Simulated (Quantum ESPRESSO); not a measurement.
# In in Quantum ESPRESSO: further runs

The runs below take In through work function, with PBE.

Program: Quantum ESPRESSO 7.5. These are calculated values, not measurements. Logs are shortened: lines on timing, memory, paths and dates and some standing lists are left out, and cuts for length are marked.

### 1 The slab as given

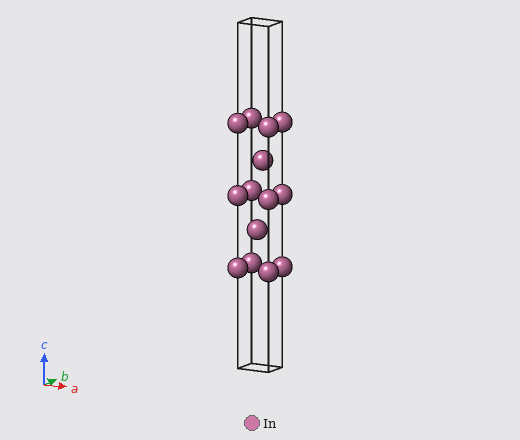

The structure, seen slightly off an axis (indium pink).

The slab is cut from a database's or a generator's crystal, which needn't be the stable form of the element.

### 2 Work function, PBE

pw.in reads:

```
&CONTROL
  calculation = 'scf'
  prefix = 'pwscf'
  outdir = './tmp'
  pseudo_dir = './pseudo'
  tprnfor = .true.
  disk_io = 'low'
/
&SYSTEM
  ibrav = 0
  celldm(1) = 8
  nat = 5
  ntyp = 1
  ecutwfc = 21
  nbnd = 43
  occupations = 'smearing'
  smearing = 'fd'
  degauss = 0.00367493
/
&ELECTRONS
  conv_thr = 5d-09
  electron_maxstep = 150
  mixing_beta = 0.3
  mixing_mode = 'local-TF'
/
ATOMIC_SPECIES
In   114.8180 In.upf
CELL_PARAMETERS alat
  0.7945929533796  -0.0000000000000   0.0000000000000
 -0.3972964766944   0.6881376832975   0.0000000000000
  0.0000000000000   0.0000000000000   6.0942978619522
ATOMIC_POSITIONS crystal
In     0.0000000000    0.0000000000    0.2907009605
In     0.3333333300    0.6666666600    0.3953504802
In     0.0000000000    0.0000000000    0.5000000000
In     0.6666666700    0.3333333400    0.6046495198
In     0.0000000000    0.0000000000    0.7092990395
K_POINTS automatic
9 9 1 0 0 0
```

pp_density.in reads:

```
&INPUTPP
  prefix = 'pwscf'
  outdir = './tmp'
  filplot = 'density.dat'
  plot_num = 0
/
&PLOT
  nfile = 1
  filepp(1) = 'density.dat'
  iflag = 3
  output_format = 6
  fileout = 'density.cube'
/
```

pp_potential.in reads:

```
&INPUTPP
  prefix = 'pwscf'
  outdir = './tmp'
  filplot = 'potential.dat'
  plot_num = 11
/
&PLOT
  nfile = 1
  filepp(1) = 'potential.dat'
  iflag = 3
  output_format = 6
  fileout = 'potential.cube'
/
```

pp_elf.in reads:

```
&INPUTPP
  prefix = 'pwscf'
  outdir = './tmp'
  filplot = 'elf.dat'
  plot_num = 8
/
&PLOT
  nfile = 1
  filepp(1) = 'elf.dat'
  iflag = 3
  output_format = 6
  fileout = 'elf.cube'
/
```

Potentials or basis: PseudoDojo 0.4.1 SR PBE standard.

Command:

```
> OMP_NUM_THREADS=1 mpirun -n 2 pw.x -nk 2 -in pw.in > pw.out
> OMP_NUM_THREADS=1 mpirun -n 1 pp.x -in pp_density.in > pp_density.out
> OMP_NUM_THREADS=1 mpirun -n 1 pp.x -in pp_potential.in > pp_potential.out
> OMP_NUM_THREADS=1 mpirun -n 1 pp.x -in pp_elf.in > pp_elf.out
```

pw.out:

```text
This program is part of the open-source Quantum ESPRESSO suite
     for quantum simulation of materials; please cite
         "P. Giannozzi et al., J. Phys.:Condens. Matter 21 395502 (2009);
         "P. Giannozzi et al., J. Phys.:Condens. Matter 29 465901 (2017);
         "P. Giannozzi et al., J. Chem. Phys. 152 154105 (2020);
     in publications or presentations arising from this work. More details at

     Message from routine setup:
     using ibrav=0 with symmetry is DISCOURAGED, use correct ibrav instead

     K-points division:     npool     =       2
     Subspace diagonalization in iterative solution of the eigenvalue problem:
     a serial algorithm will be used

     G-vector sticks info
     --------------------
     sticks:   dense  smooth     PW     G-vecs:    dense   smooth      PW
     Sum         241     241     85                22247    22247    4137

     Using Slab Decomposition

     bravais-lattice index     =            0
     lattice parameter (alat)  =       8.0000  a.u.
     unit-cell volume          =    1706.1362 (a.u.)^3
     number of atoms/cell      =            5
     number of atomic types    =            1
     number of electrons       =        65.00
     number of Kohn-Sham states=           43
     kinetic-energy cutoff     =      21.0000  Ry
     charge density cutoff     =      84.0000  Ry
     scf convergence threshold =      5.0E-09
     mixing beta               =       0.3000
     number of iterations used =            8  local-TF  mixing
     Exchange-correlation= PBE
                           (   1   4   3   4   0   0   0)

     celldm(1)=   8.000000  celldm(2)=   0.000000  celldm(3)=   0.000000
     celldm(4)=   0.000000  celldm(5)=   0.000000  celldm(6)=   0.000000

     crystal axes: (cart. coord. in units of alat)
               a(1) = (   0.794593  -0.000000   0.000000 )
               a(2) = (  -0.397296   0.688138   0.000000 )
               a(3) = (   0.000000   0.000000   6.094298 )

     reciprocal axes: (cart. coord. in units 2 pi/alat)
               b(1) = (  1.258506  0.726599 -0.000000 )
               b(2) = (  0.000000  1.453198 -0.000000 )
               b(3) = ( -0.000000 -0.000000  0.164088 )

     PseudoPot. # 1 for In read from file:
     In.upf
     Pseudo is Norm-conserving + core correction, Zval = 13.0
     Generated using ONCVPSP code by D. R. Hamann
     Using radial grid of 1964 points,  6 beta functions with:
                l(1) =   0
                l(2) =   0
                l(3) =   1
                l(4) =   1
                l(5) =   2
                l(6) =   2

     atomic species   valence    mass     pseudopotential
     In               13.00   114.81800     In( 1.00)

     12 Sym. Ops., with inversion, found

   Cartesian axes

     site n.     atom                  positions (alat units)
         1        In     tau(   1) = (   0.0000000   0.0000000   1.7716182  )
         2        In     tau(   2) = (  -0.0000000   0.4587585   2.4093836  )
         3        In     tau(   3) = (   0.0000000   0.0000000   3.0471489  )
         4        In     tau(   4) = (   0.3972965   0.2293792   3.6849143  )
         5        In     tau(   5) = (   0.0000000   0.0000000   4.3226796  )

     number of k points=    12  Fermi-Dirac smearing, width (Ry)=  0.0037
                       cart. coord. in units 2pi/alat
        k(    1) = (   0.0000000   0.0000000   0.0000000), wk =   0.0246914
        k(    2) = (   0.0000000   0.1614664   0.0000000), wk =   0.1481481
        k(    3) = (   0.0000000   0.3229328   0.0000000), wk =   0.1481481
        k(    4) = (   0.0000000   0.4843992   0.0000000), wk =   0.1481481
        k(    5) = (   0.0000000   0.6458656   0.0000000), wk =   0.1481481
        k(    6) = (   0.1398340   0.2421996   0.0000000), wk =   0.1481481
        k(    7) = (   0.1398340   0.4036660   0.0000000), wk =   0.2962963
        k(    8) = (   0.1398340   0.5651324   0.0000000), wk =   0.2962963
        k(    9) = (   0.1398340   0.7265988   0.0000000), wk =   0.1481481
        k(   10) = (   0.2796680   0.4843992   0.0000000), wk =   0.1481481
        k(   11) = (   0.2796680   0.6458656   0.0000000), wk =   0.2962963
        k(   12) = (   0.4195020   0.7265988   0.0000000), wk =   0.0493827

     Dense  grid:    22247 G-vectors     FFT dimensions: (  20,  20, 144)

     Initial potential from superposition of free atoms

     starting charge      64.9805, renormalised to      65.0000

     negative rho (up, down):  1.843E-01 0.000E+00
     Starting wfcs are   45 randomized atomic wfcs

     Self-consistent Calculation

     iteration #  1     ecut=    21.00 Ry     beta= 0.30
     Davidson diagonalization with overlap
     ethr =  1.00E-02,  avg # of iterations =  5.7

     negative rho (up, down):  1.200E-01 0.000E+00

     total energy              =    -628.75584379 Ry
     estimated scf accuracy    <      16.40310721 Ry

     iteration #  2     ecut=    21.00 Ry     beta= 0.30
     Davidson diagonalization with overlap
     ethr =  1.00E-02,  avg # of iterations =  1.0

     negative rho (up, down):  2.601E-02 0.000E+00

     total energy              =    -622.23249298 Ry
     estimated scf accuracy    <       9.45753427 Ry

     iteration #  3     ecut=    21.00 Ry     beta= 0.30
     Davidson diagonalization with overlap
     ethr =  1.00E-02,  avg # of iterations =  2.0

     negative rho (up, down):  2.214E-02 0.000E+00

     total energy              =    -623.89867163 Ry
     estimated scf accuracy    <       0.08714540 Ry

     iteration #  4     ecut=    21.00 Ry     beta= 0.30
     Davidson diagonalization with overlap
     ethr =  1.34E-04,  avg # of iterations =  4.8

     negative rho (up, down):  1.208E-02 0.000E+00

     total energy              =    -623.90508752 Ry
     estimated scf accuracy    <       0.03882709 Ry

     iteration #  5     ecut=    21.00 Ry     beta= 0.30
     Davidson diagonalization with overlap
     ethr =  5.97E-05,  avg # of iterations =  4.3

     negative rho (up, down):  1.133E-02 0.000E+00

     total energy              =    -623.90692951 Ry
     estimated scf accuracy    <       0.00291919 Ry
[... 51 lines left out ...]
     iteration # 12     ecut=    21.00 Ry     beta= 0.30
     Davidson diagonalization with overlap
     ethr =  5.55E-09,  avg # of iterations =  2.9

     total energy              =    -623.90572652 Ry
     estimated scf accuracy    <       0.00000353 Ry

     iteration # 13     ecut=    21.00 Ry     beta= 0.30
     Davidson diagonalization with overlap
     ethr =  5.44E-09,  avg # of iterations =  2.0

     total energy              =    -623.90573449 Ry
     estimated scf accuracy    <       0.00000123 Ry

     iteration # 14     ecut=    21.00 Ry     beta= 0.30
     Davidson diagonalization with overlap
     ethr =  1.89E-09,  avg # of iterations =  2.0

     total energy              =    -623.90573600 Ry
     estimated scf accuracy    <       0.00000012 Ry

     iteration # 15     ecut=    21.00 Ry     beta= 0.30
     Davidson diagonalization with overlap
     ethr =  1.77E-10,  avg # of iterations =  3.2

     total energy              =    -623.90573650 Ry
     estimated scf accuracy    <       0.00000004 Ry

     iteration # 16     ecut=    21.00 Ry     beta= 0.30
     Davidson diagonalization with overlap
     ethr =  5.87E-11,  avg # of iterations =  2.0

     End of self-consistent calculation

          k = 0.0000 0.0000 0.0000 (  2783 PWs)   bands (ev):

   -10.6920 -10.6135 -10.4317 -10.4317 -10.3784 -10.3784 -10.3579 -10.2674
   -10.2674 -10.1768 -10.1768 -10.1645 -10.1645 -10.1267 -10.1267 -10.0818
   -10.0488 -10.0488  -9.8595  -9.6190  -9.6190  -9.4852  -9.4852  -8.7212
    -8.7212  -5.9771  -5.4769  -4.5607  -3.3249  -1.8804   1.1360   2.9878
     5.1916   6.8562   7.6881   7.7339   9.4669   9.8582  11.2783  11.2783
    11.6449  12.0414  12.3588

          k = 0.0000 0.1615 0.0000 (  2802 PWs)   bands (ev):

   -10.8978 -10.6433 -10.5956 -10.5715 -10.5249 -10.5103 -10.4963 -10.4872
   -10.3988 -10.3339 -10.3076 -10.3029 -10.2253 -10.1919 -10.1844 -10.1345
   -10.1225 -10.0494  -9.9477  -9.9125  -9.7904  -9.5679  -9.3886  -9.1669
    -9.0693  -5.7447  -5.2428  -4.3243  -3.0950  -1.6728   1.4145   3.2176
     5.3833   7.0577   7.8919   7.9182   9.2914   9.5828   9.7496  10.0380
    10.4483  10.5122  10.9006

          k = 0.0000 0.3229 0.0000 (  2794 PWs)   bands (ev):

   -10.8502 -10.7917 -10.7406 -10.6448 -10.6190 -10.5146 -10.3960 -10.3596
   -10.3308 -10.3080 -10.2375 -10.2128 -10.1381 -10.0789 -10.0739 -10.0541
    -9.9231  -9.7899  -9.7843  -9.7517  -9.5051  -9.3965  -9.2793  -9.1324
    -9.0288  -5.0341  -4.5297  -3.6227  -2.4199  -1.0775   2.2028   3.8369
     5.6636   6.2262   6.8321   7.1568   7.8123   8.2026   8.6066   8.6928
     9.1467   9.2835  10.2449

          k = 0.0000 0.4844 0.0000 (  2774 PWs)   bands (ev):

   -11.1760 -10.9191 -10.8041 -10.5703 -10.4905 -10.3676 -10.3114 -10.2288
   -10.1966 -10.1501 -10.0518  -9.9441  -9.9428  -9.7027  -9.6978  -9.6627
    -9.6199  -9.5863  -9.4715  -9.3483  -9.3159  -9.1030  -9.0164  -9.0150
    -8.8507  -3.8349  -3.3415  -2.4573  -1.3241  -0.1384   3.1005   3.1841
     3.6648   4.3706   5.0140   5.5302   6.5090   7.2461   8.0980   8.6121
     8.6610   9.3282   9.5850

          k = 0.0000 0.6459 0.0000 (  2760 PWs)   bands (ev):

   -11.2335 -11.0920 -10.7591 -10.3873 -10.3541 -10.2666 -10.2527 -10.1910
   -10.1453 -10.0029  -9.8867  -9.8555  -9.6310  -9.6196  -9.4829  -9.4435
    -9.3617  -9.3418  -9.2670  -9.1597  -9.0707  -8.8973  -8.8555  -8.7545
    -8.6453  -2.1984  -1.7552  -0.9502  -0.3027   0.1022   1.2686   1.7703
     2.1356   2.9129   3.9960   5.0868   6.3126   7.5281   7.7173   8.0996
     8.2622   9.0237   9.2737
[... 30 lines left out ...]
   -10.9370 -10.9089 -10.7191 -10.6450 -10.4880 -10.4131 -10.3192 -10.0384
   -10.0223  -9.9085  -9.7782  -9.7753  -9.6328  -9.5249  -9.3907  -9.3199
    -9.3125  -9.2829  -9.1878  -9.1329  -9.0684  -8.9942  -8.9370  -8.7715
    -8.7664  -1.3745  -1.1646  -0.4584  -0.3553  -0.1581   1.4166   1.5585
     2.2596   2.8510   3.4722   5.6364   5.9324   6.4947   6.5993   7.3493
     7.9914   8.2421   8.6621

          k = 0.2797 0.4844 0.0000 (  2767 PWs)   bands (ev):

   -10.8126 -10.7557 -10.6410 -10.5888 -10.4660 -10.3944 -10.3558 -10.2382
   -10.1795 -10.1148 -10.1146  -9.8886  -9.8176  -9.6890  -9.6046  -9.4746
    -9.3995  -9.3611  -9.3233  -9.2459  -9.1684  -9.0522  -9.0033  -8.9662
    -8.8169  -3.1237  -2.6305  -1.7593  -0.6883   0.3664   3.4050   3.4330
     3.9829   4.2206   4.5355   4.6548   5.7536   6.0293   6.2988   7.0351
     7.5359   8.0557   8.1021

          k = 0.2797 0.6459 0.0000 (  2756 PWs)   bands (ev):

   -10.9726 -10.8395 -10.5286 -10.4759 -10.4231 -10.3763 -10.2019 -10.0537
   -10.0439  -9.9379  -9.8340  -9.7830  -9.6946  -9.5689  -9.5489  -9.3853
    -9.3423  -9.2962  -9.2355  -9.1928  -9.1308  -8.9907  -8.9036  -8.8664
    -8.7939  -1.5750  -1.1449  -0.3781   0.1296   0.4050   2.0851   2.4588
     2.7430   3.4321   3.6734   4.5275   4.9101   5.2479   5.8448   6.2031
     7.0428   7.4164   8.4187

          k = 0.4195 0.7266 0.0000 (  2718 PWs)   bands (ev):

   -10.9104 -10.9104 -10.2652 -10.2643 -10.2643 -10.1482 -10.0330 -10.0330
    -9.4610  -9.4559  -9.3293  -9.3293  -9.1805  -9.1805  -9.1065  -9.1013
    -9.1013  -9.0020  -9.0020  -8.9427  -8.9427  -8.9288  -8.8752  -8.8327
    -8.8327  -0.2895  -0.1600  -0.1600   0.0282   0.2867   2.4100   2.4100
     3.0033   3.1427   3.1427   4.2050   4.2050   4.2701   5.3204   5.3204
     6.6112   8.0447   8.2544

     the Fermi energy is     3.4863 ev

!    total energy              =    -623.90573680 Ry
     estimated scf accuracy    <          2.6E-09 Ry
     smearing contrib. (-TS)   =      -0.00185552 Ry
     internal energy E=F+TS    =    -623.90388127 Ry

     The total energy is F=E-TS. E is the sum of the following terms:
     one-electron contribution =   -2999.01738418 Ry
     hartree contribution      =    1533.38479097 Ry
     xc contribution           =    -187.90196355 Ry
     ewald contribution        =    1029.63067549 Ry

     convergence has been achieved in  16 iterations

     Forces acting on atoms (cartesian axes, Ry/au):

     atom    1 type  1   force =     0.00000000    0.00000000    0.00805558
     atom    2 type  1   force =     0.00000000    0.00000000    0.00100941
     atom    3 type  1   force =     0.00000000    0.00000000    0.00000000
     atom    4 type  1   force =    -0.00000000   -0.00000000   -0.00100941
     atom    5 type  1   force =     0.00000000    0.00000000   -0.00805558

     Total force =     0.011481     Total SCF correction =     0.000737

=------------------------------------------------------------------------------=
   JOB DONE.
=------------------------------------------------------------------------------=
```

Wall time 17 s (2 MPI ranks of Arm Neoverse V2, shared host); peak memory 0.16 GiB.

The run converged, but some of its settings lie outside the range that counts as converged, so its numbers aren't taken as properties of the slab.

What came out:

- Free energy: -8488.6700 eV
- Largest force: 0.207 eV/Å
- Band gap on the k mesh: none (metal or under the smearing width)

Caveat: the cutoff lies well under what these potentials need, so the values aren't converged.

[end of part 1 of 2]
